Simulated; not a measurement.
Start from this file.

```yaml
crystal:
  lattice:
    - [4.56802, 0.00000, 0.00000]
    - [-2.28401, 3.95602, 0.00000]
    - [0.00000, 0.00000, 2.88105]
  atoms:
    - { symbol: Ti, position: [0.00000, 0.00000, 0.00000] }
    - { symbol: Ti, position: [0.33333, 0.66667, 0.50000] }
    - { symbol: Ti, position: [0.66667, 0.33333, 0.50000] }
```

> Work out the structure from the coordinates.

The element is titanium. The lattice is primitive hexagonal and the space group P6/mmm (No. 191). This arrangement goes by the name ω phase (AlB₂-like). The cell holds three atoms. Neighbours within bonding distance: Ti 2 to 5 (mean 4.0). Some metal-metal contacts may not be counted.

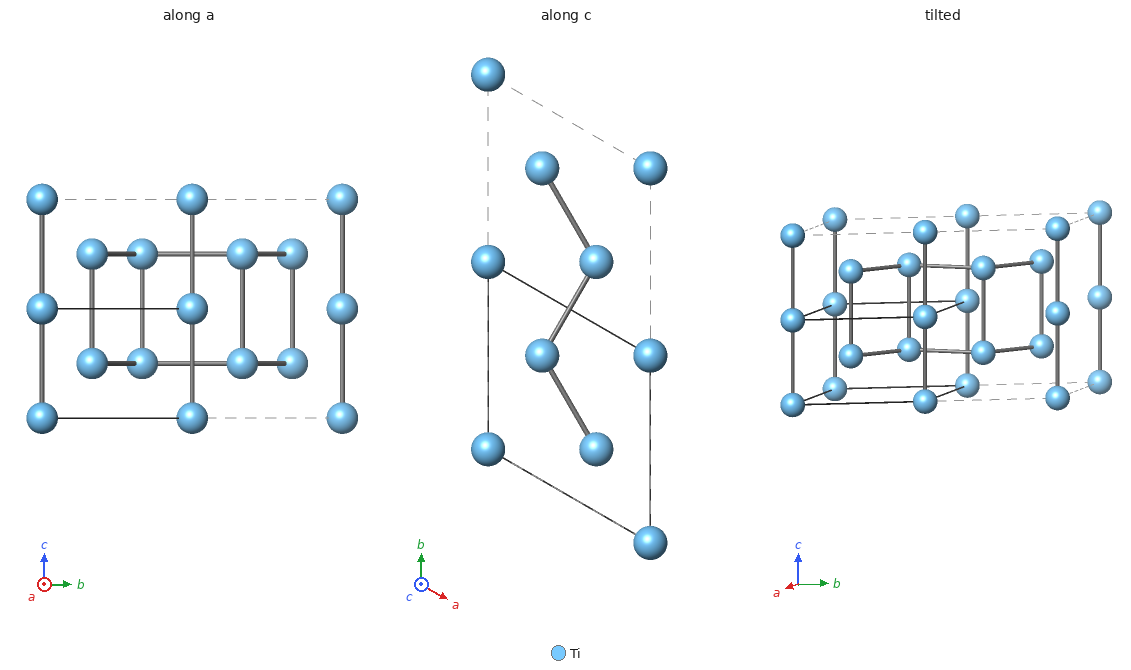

View along the a axis, along the c axis and slightly off an axis, drawn as a ball-and-stick model. The picture spans 1×2×2 cells, one conventional unit cell being drawn with solid lines.

Provenance: a structure listed in the Materials Project. Later steps of the study changed the cell or its atoms. The program was used for an electronic-structure calculation on it.

Time and hardware: the r2SCAN single point behind this (3 atoms in its input) needed 26 s of wall time on one thread of Intel Xeon Platinum 8488C (Sapphire Rapids), with a peak memory of 0.64 GiB. The host was shared, and the program was a development build.
